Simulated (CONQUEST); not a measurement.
## Energy of GaSe along an even scaling of the cell

System: GaSe (P6₃/mmc, 16 atoms in the cell).
Method: Kohn-Sham DFT of a periodic cell, PBEsol, PseudoDojo NC PBEsol, no spin polarisation (CONQUEST 1.3).

The 7 runs differ only in the geometry, by an even scaling of the cell at fixed fractional positions. The structure derives from an entry of the Crystallography Open Database.

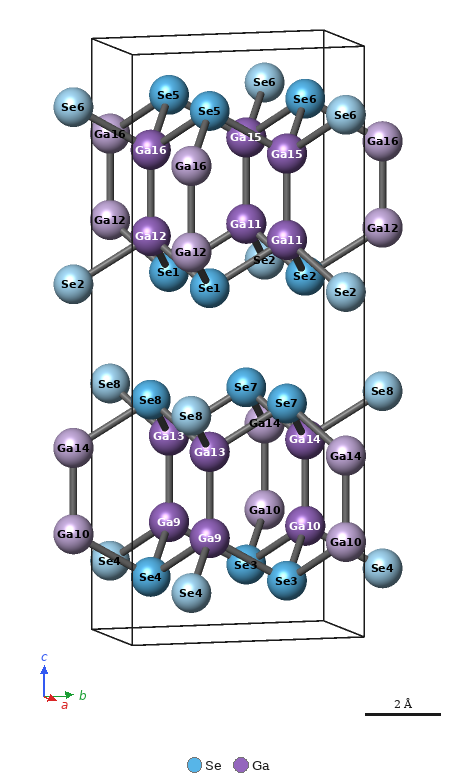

Figure 1. The structure of run 4 (ball-and-stick view of the cell of the calculation, seen slightly off an axis; neighbours outside the cell are drawn fainter; atoms are numbered from 1 in the order of the input). An atom can appear more than once, as a periodic image.

## Input of run 4
```
IO.Title GaSe
IO.Coordinates coords.dat
IO.FractionalAtomicCoords T
IO.Iprint 2
IO.Iprint_init 1
General.NumberOfSpecies 2
General.PseudopotentialType hamann
AtomMove.TypeOfRun static
AtomMove.FullStress T
Grid.PointsAlongX 36
Grid.PointsAlongY 64
Grid.PointsAlongZ 160
DM.SolutionMethod diagon
Diag.MPMesh T
Diag.GammaCentred T
Diag.MPMeshX 7
Diag.MPMeshY 4
Diag.MPMeshZ 2
Diag.kT 0.00183747
minE.SCTolerance 1e-6
SC.MaxIters 100
IO.AtomChargeOutput T
SC.KerkerPreCondition T
SC.KerkerFactor 0.3
SC.LinearMixingFactor 0.3
%block ChemicalSpeciesLabel
1 78.960 Se
2 69.720 Ga
%endblock
```

Command:
```bash
OMP_NUM_THREADS=1 Conquest
```

Lattice vectors (Å) and fractional positions of run 4:
```
   3.742000    0.000000    0.000000
   0.000000    6.481334    0.000000
   0.000000    0.000000   15.919000
Se  0.000000  0.333333  0.600000
Se  0.500000  0.833333  0.600000
Se  0.000000  0.666667  0.100000
Se  0.500000  0.166667  0.100000
Se  0.000000  0.333333  0.900000
Se  0.500000  0.833333  0.900000
Se  0.000000  0.666667  0.400000
Se  0.500000  0.166667  0.400000
Ga  0.000000  0.333333  0.177000
Ga  0.500000  0.833333  0.177000
Ga  0.000000  0.666667  0.677000
Ga  0.500000  0.166667  0.677000
Ga  0.000000  0.333333  0.323000
Ga  0.500000  0.833333  0.323000
Ga  0.000000  0.666667  0.823000
Ga  0.500000  0.166667  0.823000
```

Run 3 has the same physical settings and fractional positions; its lattice vectors (Å) are:
```
   3.716885    0.000000    0.000000
   0.000000    6.437834    0.000000
   0.000000    0.000000   15.812158
```

## Results, with one run withheld

```tsv
run	volume per atom (Å³)	free energy per atom, from the lowest run given (meV)	pressure (GPa)	gap on the mesh (eV)
1	22.683	26.33	5.29	1.12
2	23.165	13.22	3.58	1.15
3	23.648	?	?	?
4	24.130	0.43	0.74	1.16
5	24.613	0.00	−0.48	1.07
6	25.096	3.24	−1.68	0.98
7	25.578	9.70	−2.60	0.90
```

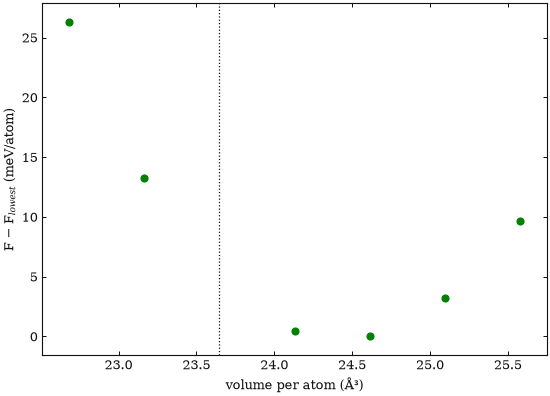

Figure 2. Free energy per atom of the runs given; the dotted line marks run 3.

Estimate the energy of run 3 from the others.

A cubic polynomial in V^(−2/3) (the Birch–Murnaghan form), fitted to the 6 runs given, misses them by at most 0.02 meV per atom. With x = V^(−2/3) − 0.11961 Å⁻², it reads F = 0.22412 + 1213.9 x + 7.4953e+05 x² − 2.4795e+06 x³ (meV per atom). At run 3 it gives 4.70 meV per atom, and the run itself gives 4.72. The slope of the fit gives a pressure −dF/dV of 2.11 GPa there, and the run prints 2.07 GPa. The fit has its minimum at 24.421 Å³ per atom, where V d²F/dV² gives 62.2 GPa. Cell shape and fractional positions are held, so this is the stiffness under even scaling; the relaxed bulk modulus wasn't computed and can be far lower in a crystal of layers, chains or molecules like this one. The gap on the mesh lies between 0.90 eV (run 7) and 1.19 eV (run 3); run 3 has 1.19 eV. These are gaps of this functional on this mesh, which can miss the band edges; they aren't the measured gap.

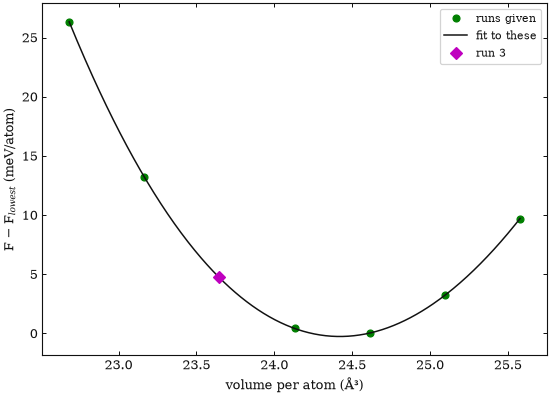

Figure 3. The fit and the withheld run.

## Some lines of the output (run 3)
```
[...]
          DFT Total Energy                 :     -1579.769337807312240 Ha
          DFT Total Energy                 :     -1579.810046388413184 Ha
          DFT Total Energy                 :     -1579.812907610222055 Ha
          DFT Total Energy                 :     -1579.812970621265322 Ha
          DFT Total Energy                 :     -1579.813232809419560 Ha
          DFT Total Energy                 :     -1579.813430375945700 Ha
          DFT Total Energy                 :     -1579.813462649267422 Ha
          DFT Total Energy                 :     -1579.813508188415426 Ha
          DFT Total Energy                 :     -1579.813514910387994 Ha
          DFT Total Energy                 :     -1579.813537660273823 Ha
          DFT Total Energy                 :     -1579.813538868289243 Ha
          DFT Total Energy                 :     -1579.813539879219434 Ha
      |* DFT total energy        =     -1579.813539879219434 Ha
    force: Average pressure:      2.07309311 GPa
```

Notes: With a small basis of atomic orbitals these values can differ much from converged plane-wave results.

Cost: 7 timed runs behind this (PBEsol equation of state) took 4 to 4.3 min of wall time each (median 4.3 min), on one thread of Intel Xeon 6975P-C (Granite Rapids). The hosts were shared, so the times are rough.
